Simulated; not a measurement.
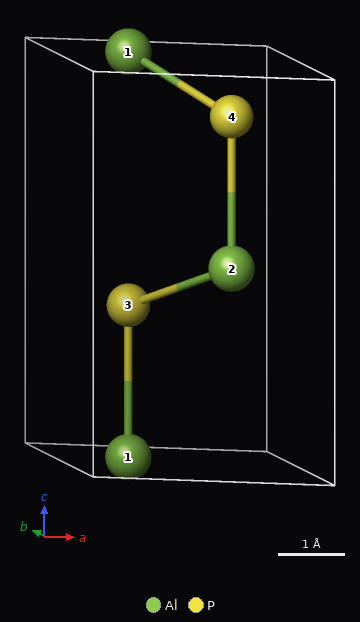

**Figure 1.** The structure (ball-and-stick view of the cell of the calculation, seen slightly off an axis; atoms are numbered from 1 in the order of the input).

**Single-point calculation, with input and output: AlP**

System: AlP (4 atoms in the cell).
Method: DFT, LDA, plane waves, PAW, no spin polarisation.

The structure derives from a Materials Project entry. Figures and captions count atoms from 1; the log counts them from 0 in places.

Input file
```yaml
crystal:
  lattice:
    - [3.7944238345, 0.0, 0.0]
    - [-1.8972119173, 3.2860674334, 0.0]
    - [0.0, 0.0, 6.23377657]
  atoms:
    - { symbol: Al, position: [0.3333333333, 0.6666666667, 0.0002215665] }
    - { symbol: Al, position: [0.6666666667, 0.3333333333, 0.5002215665] }
    - { symbol: P, position: [0.3333333333, 0.6666666667, 0.3747784335] }
    - { symbol: P, position: [0.6666666667, 0.3333333333, 0.8747784335] }
basis:
  ecutrho_ratio: 12
kpoints:
  mp_grid: { grid: [12, 12, 4] }
hamiltonian:
  xc: lda
scf:
  occupations: { method: fixed }
output:
  forces: true
  eigenvalues: true
  stress: true
accuracy: high
```

Launch command:
```bash
dft run input.yaml --threads 1 --pin off --max-ram 3072MiB --backend cpu --events-out ev --progress --plain --runs-dir out
```

The program's output
```
Engine: dft, x86_64-unknown-linux-gnu
Pseudopotentials: kind: paw
Pseudopotential: Al, paw, valence charge 3, recommended cutoff 420 eV (normal), Al.paw
Pseudopotential: P, paw, valence charge 5, recommended cutoff 420 eV (normal), P.paw
Functional definition: SPW92
  exchange = slater_x
  correlation = pw_c
Crystal: 4 atoms, lattice volume = 77.727 Å³
Basis set: ecut = 420 eV, 1521 PW (Γ)
Bands: 12, of which v1, the nominal top of the filled ones, is band 8 counted from 1 (7 counted from 0)
Symmetry: 12 space group operations
Space group: P63mc (ITA 186), of the structure as read, at distance tolerance 4.3e-5 Å
k-points: 57 of 576 (time reversal used)
Non-local potential: Al, projectors of the file, l = 0: 2, l = 1: 2, l = 2: 1
Non-local potential: P, projectors of the file, l = 0: 2, l = 1: 2, l = 2: 2
PAW form: soft (Blöchl's): semilocal exchange-correlation on the pseudo side does not see the compensation charge
PAW frozen core: Al, regenerated for the run's functional, and the local potential with it (the file was generated under x = pbe(κ = 0.804, μ = 0.2195149727645171), c = pbe(β = 0.06672455060314922))
PAW frozen core: P, regenerated for the run's functional, and the local potential with it (the file was generated under x = pbe(κ = 0.804, μ = 0.2195149727645171), c = pbe(β = 0.06672455060314922))
PAW one-centre angular grid: Al, 110 points (default); XC on 64 Gauss nodes
PAW one-centre angular grid: P, 110 points (default); XC on 64 Gauss nodes
Initial density: superposition of atomic densities (neutral atoms: chi_scale 0, normalization atom), corrected by the library's trained network
Initial wavefunctions: pseudopotential atomic-orbital guess
Functional: x = slater, c = lda
SCF iter   1: F=—  HF=-2480.052782 eV  |F-HF|=—  |Δ(HF+E_count)|=         —  Δρ=4.15e-3  dr2=1.27e-2  ethr=1.77e-3  ⟨swp⟩=5.4  Hψ=4338  notcnv=0  defer=100
preconditioner: auto → none  [insulator: Δε(μ)=1.725 eV  Ē_g=8.550 eV  n_scr=10 (ndim 8)  ℏωp=16.8 eV  f_vac=0.000  ε∞_Penn≈4.9]
SCF iter   2: F=—  HF=-2480.049034 eV  |F-HF|=—  |Δ(HF+E_count)|=   3.75e-3  Δρ=1.87e-3  dr2=1.56e-3  ethr=7.91e-5  ⟨swp⟩=2.5  Hψ=1552  notcnv=0  defer=113
SCF iter   3: F=—  HF=-2480.048720 eV  |F-HF|=—  |Δ(HF+E_count)|=   3.14e-4  Δρ=4.73e-4  dr2=1.40e-4  ethr=9.74e-6  ⟨swp⟩=2.9  Hψ=1234  notcnv=0  defer=113
SCF iter   4: F=—  HF=-2480.048697 eV  |F-HF|=—  |Δ(HF+E_count)|=   2.33e-5  Δρ=3.06e-5  dr2=4.95e-7  ethr=8.73e-7  ⟨swp⟩=2.1  Hψ=1038  notcnv=0  defer=107
SCF iter   5: F=—  HF=-2480.048698 eV  |F-HF|=—  |Δ(HF+E_count)|=   1.13e-6  Δρ=6.57e-6  dr2=1.61e-8  ethr=3.09e-9  ⟨swp⟩=2.1  Hψ=1164  notcnv=0  defer=103
iter 6 met the thresholds in force, and the SCF goes on for the forces or the stress (scf.convergence.dr2_threshold)
SCF iter   6: F=-2480.048698 eV  HF=-2480.048698 eV  |F-HF|=7.70e-10  |Δ(HF+E_count)|=   2.67e-9  Δρ=1.07e-6  dr2=1.17e-9  ethr=1.01e-10  ⟨swp⟩=7.5  Hψ=4958  notcnv=0
SCF iter   7: F=-2480.048698 eV  HF=-2480.048698 eV  |F-HF|=2.18e-11  |Δ(HF+E_count)|=  3.56e-10  Δρ=1.48e-7  dr2=2.54e-11  ethr=1.00e-12  ⟨swp⟩=3.9  Hψ=3056  notcnv=0
SCF 1 converged in 7 iterations: F = -2480.048698 eV  dr2 = 2.54e-11
  greatest PAW one-centre occupation: 0.778 electrons in one spin orbital (limit 2), on the P atom at site 2 (counted from 0), in its partial waves of l = 0
```

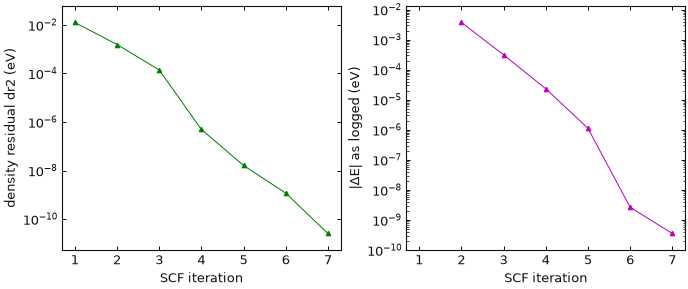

**Figure 2.** Convergence of the self-consistent field: density residual dr2 and size of the energy change against the SCF iteration. The residual falls at every step.

```
SCF converged after 7 iterations
Free energy (F): -2480.048698 eV
Harris-Foulkes:  -2480.048698 eV  (|F-HF|=2.18e-11)
Internal energy: -2480.048698 eV  (E = F + TS)
E sigma→0 (E₀):  -2480.048698 eV
Fermi energy:    5.428930 eV
--- Per-component energies (eV) ---
  E_band       = 11.892026
  E_kinetic    = 191.191075
  E_local      = -162.681343  (includes V_loc(G=0)·N_el)
  E_nonlocal   = 94.127117
  E_hartree    = 48.487555
  E_xc         = -202.773514
  E_vxc        = -182.512404  (∫ρ·V_xc dr)
  E_paw        = -1967.458355  (= ΣΔE_a)
  E_vpaw       = -25.207475  (= ΣTr[D̂ρ^β])
  E_aug_tail   = -0.000000  (compensation charges beyond the density's cutoff)
  E_ewald      = -481.287368
  E_core_change = 0.346136  (= ΣΔE_core)
  E_smearing   = -0.000000  (= −TS)
  E_closure    = 0.000000  (closes the sum)
  Σ components = -2480.048698   (vs F -2480.048698, Δ=0.00e0)
--- Forces (eV/Å), atoms counted from 1 ---
  atom   1  Al     0.00000000    -0.00000000    -0.00217195
  atom   2  Al     0.00000000     0.00000000    -0.00217195
  atom   3  P      0.00000000    -0.00000000     0.00217133
  atom   4  P      0.00000000    -0.00000000     0.00217133
  max |Σ_I F_I| component: 1.23e-6 eV/Å
--- Stress (GPa, compression-positive) ---
        3.007006       0.000000       0.000000
        0.000000       3.007006       0.000000
        0.000000       0.000000       3.058657
  P = ⅓ Tr σ = 3.0242 GPa (30.242 kbar)
--- Band table (eV; the first three rows and the last of 57) ---
  k-point 0: bands = ["-6.4740", "-4.6648", "-0.4885", "4.4549", "4.4549", "5.2939", "5.4289", "5.4289", "7.8699", "8.9274", "9.6274", "9.6274"]
  k-point 1: bands = ["-6.2916", "-5.0728", "0.2724", "4.0253", "4.5751", "4.5751", "5.2588", "5.2588", "8.0906", "9.4940", "9.7294", "9.7294"]
  k-point 2: bands = ["-5.7758", "-5.7758", "1.9962", "1.9962", "4.8926", "4.8926", "4.8926", "4.8926", "8.7128", "8.7128", "10.1395", "10.1395"]
  k-point 56: bands = ["-4.0837", "-4.0837", "-0.0478", "-0.0478", "1.7199", "1.7199", "4.1267", "4.1267", "8.4682", "8.4682", "10.0021", "10.0021"]
```

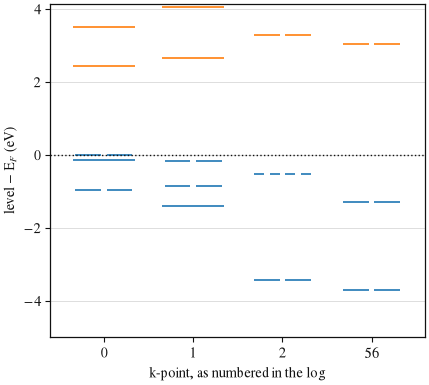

**Figure 3.** Kohn–Sham levels near the Fermi level (dotted) at the few k-points that the log prints; levels within 0.02 eV of each other stand side by side. Among these points the highest filled and lowest empty levels are 2.44 eV apart; the gap on the full mesh, 1.75 eV, has an edge at a point that isn't printed.

Summary

- outcome: converged
- space group (tolerance 0.01 Å): P6₃mc (186)
- electrons treated: 16
- free energy: −2480.0487 eV
- Fermi energy: 5.429 eV
- gap on the k-point mesh: 1.75 eV
- pressure: 3.02 GPa
- largest force (length of the vector): 0.002 eV/Å
- hardware: 1 thread of AMD EPYC (Zen 3), 32 GiB of memory available, shared host
- wall time: 4.6 s
- peak memory: 0.5 GiB

Notes

Settings chosen away from the usual ones: basis.ecutrho_ratio set to 12; hamiltonian.xc set to lda (from pbesol); accuracy set to high; basis.ecutwfc removed.
